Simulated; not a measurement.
```cif
data_structure
_symmetry_space_group_name_H-M 'P 1'
_symmetry_Int_Tables_number 1
_cell_length_a 4.5078
_cell_length_b 4.5078
_cell_length_c 7.5003
_cell_angle_alpha 90.000
_cell_angle_beta 90.000
_cell_angle_gamma 120.000
_cell_volume 131.99
loop_
_atom_site_label
_atom_site_type_symbol
_atom_site_fract_x
_atom_site_fract_y
_atom_site_fract_z
_atom_site_occupancy
Eu1 Eu 0.00000 0.00000 0.00000 1
Sb1 Sb 0.66667 0.33333 0.73369 1
Sb2 Sb 0.33333 0.66667 0.26631 1
Zn1 Zn 0.66667 0.33333 0.36277 1
Zn2 Zn 0.33333 0.66667 0.63723 1
```

Space group P-3m1; a structure from a database of computed crystals, not necessarily the ambient phase; started from the EuZn2Sb2 prototype, which need not be the ambient phase; no Hubbard U on the f states and no spin–orbit coupling; spin-polarised.

Theory: DFT r2SCAN, scalar-relativistic, plane waves, PAW.

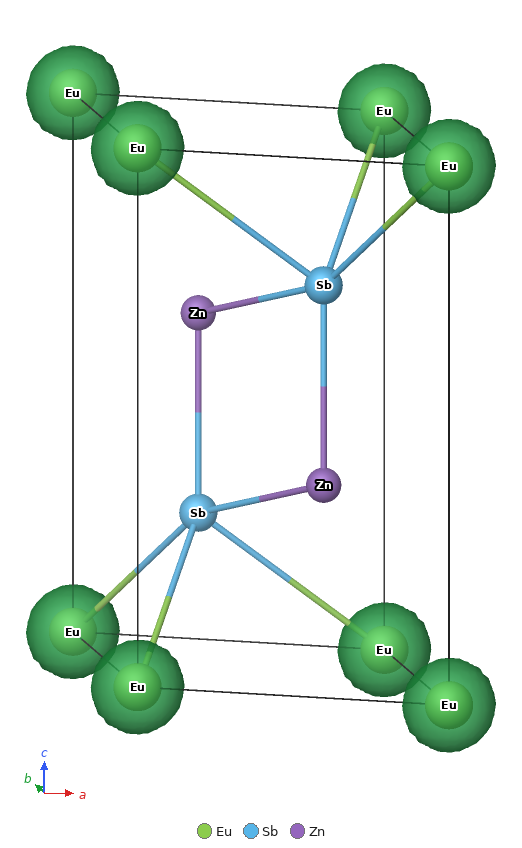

EuZn₂Sb₂. Isosurface of the spin density at +1.5 e/Å³ (green), seen slightly off an axis. Sticks mark near contacts.

Core electrons are frozen (PAW), and the valence fields are smoothed inside the atomic spheres.

Describe the spin distribution.

Answer. The spin density sits on Eu: +6.9 μB in one cell of 5 atoms: parallel moments, as they must be, since the calculation's own cell holds one magnetic site. The cell of the calculation (5 atoms) carries 7.0 μB of net spin moment.

Timing: the run behind this (5 atoms in its input, 3 SCF iterations) needed 76 s (wall time) on 4 threads of Arm Neoverse V2, with a peak memory of 1.6 GiB. Command: `dft run input.yaml --threads 4 --pin off --max-ram 7168MiB --backend cpu --events-out ev --progress --plain --runs-dir out`. The host was shared, and the program was a development build.
